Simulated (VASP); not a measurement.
AlAs (slab)

Input

```
PREC = Accurate
ENCUT = 520
EDIFF = 1E-6
ISMEAR = 0
SIGMA = 0.05
LREAL = False
LASPH = True
NELM = 60
ALGO = Normal
ISIF = 2
LWAVE = False
LCHARG = True
LDIPOL = True
IDIPOL = 3
DIPOL = 0.5 0.5 0.500
GGA = PS
LVHAR = True
LVACPOTAV = True
KPAR = 8
```

Run with:

```sh
cat potpaw_PBE.64/Al/POTCAR potpaw_PBE.64/As/POTCAR > POTCAR
mpirun -np 8 vasp_std > vasp.out
```

All numbers below come from VASP, Kohn-Sham DFT of a periodic cell, PBEsol, VASP PAW PBE potentials, recommended.

Core electrons are frozen (PAW), and the valence fields are smoothed inside the atomic spheres.

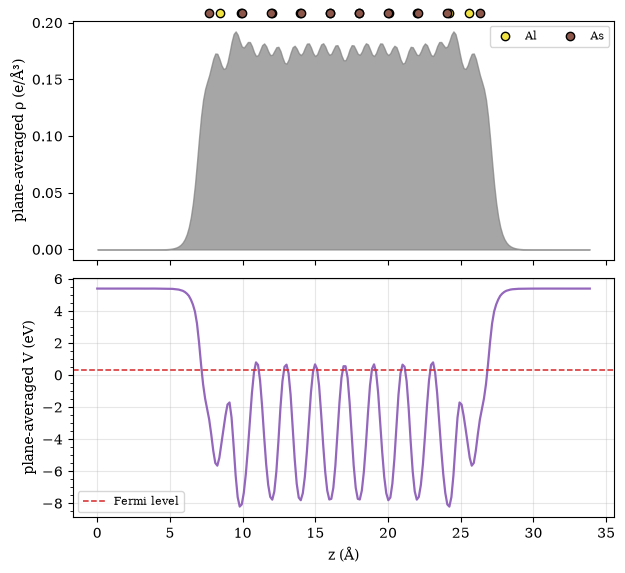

Figure 1. Plane average of the electrostatic potential (local pseudopotential plus Hartree) felt by an electron and of the valence electron density across the slab. Circles mark the heights of the atoms.

**How far above the Fermi level of the calculation is the vacuum level?**

5.1 eV. The slab has a gap, so where the Fermi level lies in it, or at its edge, is a convention, and this isn't a work function in the metallic sense.

**How thick is the slab, and how wide the vacuum?**

The outermost nuclei are 18.6 Å apart, in 12 atomic planes; the rest of the cell's height, 15.4 Å, is vacuum.

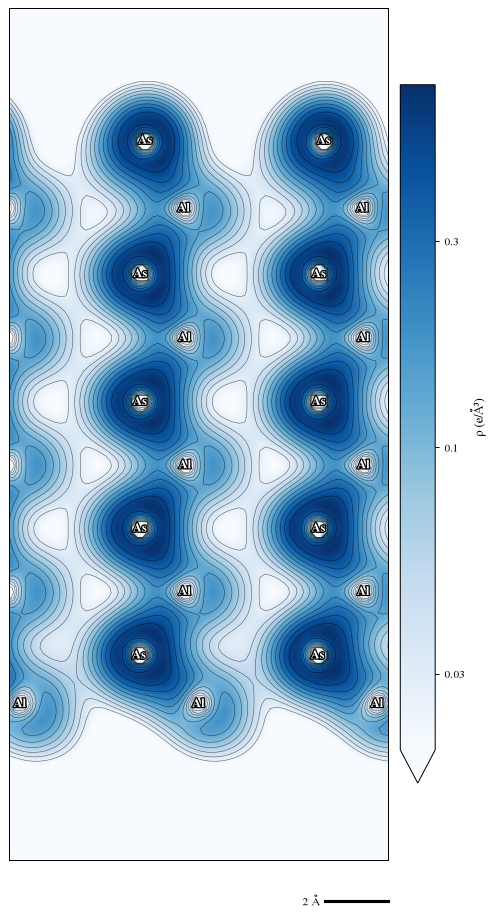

Figure 2. Valence pseudo-density on the (010) plane of the calculation cell, a cut from vacuum to vacuum.

**What does the map show?**

- The section cuts through Al and As sites.
- Al–As (2.42 Å): the density is about 0.48 e/Å³ at the midpoint.
- Al–As (2.48 Å): ρ at the midpoint is about 0.45 e/Å³.
- The density dies away to nearly zero in the vacuum.

Cost: the VASP run behind this needed 3.9 min (wall time) on 8 MPI ranks of Intel Xeon Platinum 8488C (Sapphire Rapids). The host was shared with other jobs.
